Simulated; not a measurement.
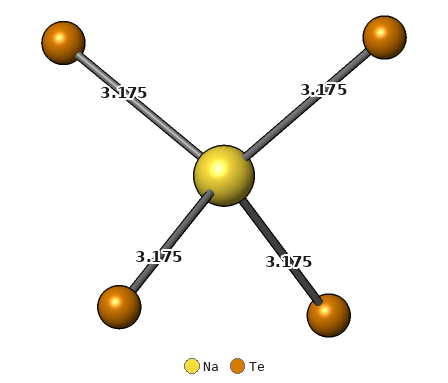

The surroundings of site Na1 (at 0.250, 0.750, 0.750) in Na₂Te (Fm-3m), with bond lengths in Å.

The cell is taken from the geometry relaxed with DFT PBE, scalar-relativistic, plane waves, PAW.

```xyz
12
Lattice="7.3317 0.0000 0.0000 0.0000 7.3317 0.0000 0.0000 0.0000 7.3317" Properties=species:S:1:pos:R:3 pbc="T T T"
Na    1.8329    5.4988    5.4988
Na    1.8329    1.8329    5.4988
Te    0.0000    0.0000    0.0000
Na    1.8329    1.8329    1.8329
Na    1.8329    5.4988    1.8329
Te    0.0000    3.6659    3.6659
Na    5.4988    5.4988    1.8329
Na    5.4988    1.8329    1.8329
Te    3.6659    0.0000    3.6659
Na    5.4988    1.8329    5.4988
Na    5.4988    5.4988    5.4988
Te    3.6659    3.6659    0.0000
```

Bond valence s = exp((R0 − d)/b), R0 fitted to published crystal structures with b = 0.37 Å; R0 in Å: Na+–Te 2.647.

**Calculate the bond-valence sum of Na1 from the bonds drawn.**

4 × 0.240 = 0.96 v.u., against a formal valence of 1: a close match.

**And over the whole structure?**

```csv
site,"x, y, z",formal valence,bond-valence sum,difference
Na1,"0.250, 0.750, 0.750",+1,0.96,-0.04
Te1,"0.000, 0.000, 0.000",−2,1.92,-0.08
```

These sums include all anions within 5 Å. The global instability index (root mean square of the differences over all atoms) is 0.06 v.u.: little strain. Cells relaxed with PBE tend to have slightly long bonds, which would lower such sums; a cell held at other lengths needn't follow.

A run of the PBE cell relaxation behind this (3 atoms in its input) took 7.4 s on one thread of Arm Neoverse V2. The command was `dft run input.yaml --threads 1 --pin off --max-ram 2560MiB --backend cpu --events-out ev --progress --plain --runs-dir out`. The host was shared, and the program was a development build.
